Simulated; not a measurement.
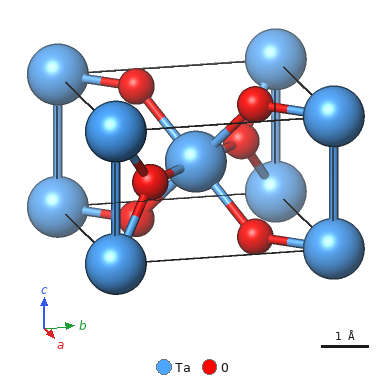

The crystal in a ball-and-stick representation, seen slightly off an axis. The lines enclose the conventional unit cell; boundary atoms appear with their images.

TaO₂, space group P4_2/mnm (No. 136), a = 4.82 Å, b = 4.82 Å, c = 2.93 Å, α = 90.00°, β = 90.00°, γ = 90.00°.

Computational set-up: unnamed code, DFT r2SCAN, scalar-relativistic, plane waves, PAW, a basis cut at 500 eV, a 10×10×16 mesh of k-points, Gaussian smearing of 0.15 eV, no spin polarisation.

Question: Metal or not?

Answer: A metal: bands cross the Fermi level.

Question: Give the pressure and its sign.

Answer: The computed pressure is 10.4 GPa (compressed: it would expand). The stress isn't hydrostatic: its largest component is 16.4 GPa in size.

Starting structure: a structure listed in the Materials Project. The cell was then strained or its atoms displaced on purpose. It was the input of a calculation with the program.

At this level of theory the cell isn't at rest (compressed, at 10 GPa), so its distances can differ from those at equilibrium, the more so the softer the solid.

Run time: the r2SCAN single point behind this (6 atoms in its input) took 48 s of wall time on 2 threads of Intel Xeon at 2.5 GHz (Skylake/Cascade Lake), with a peak memory of 0.77 GiB. The host was shared, and the program was a development build.
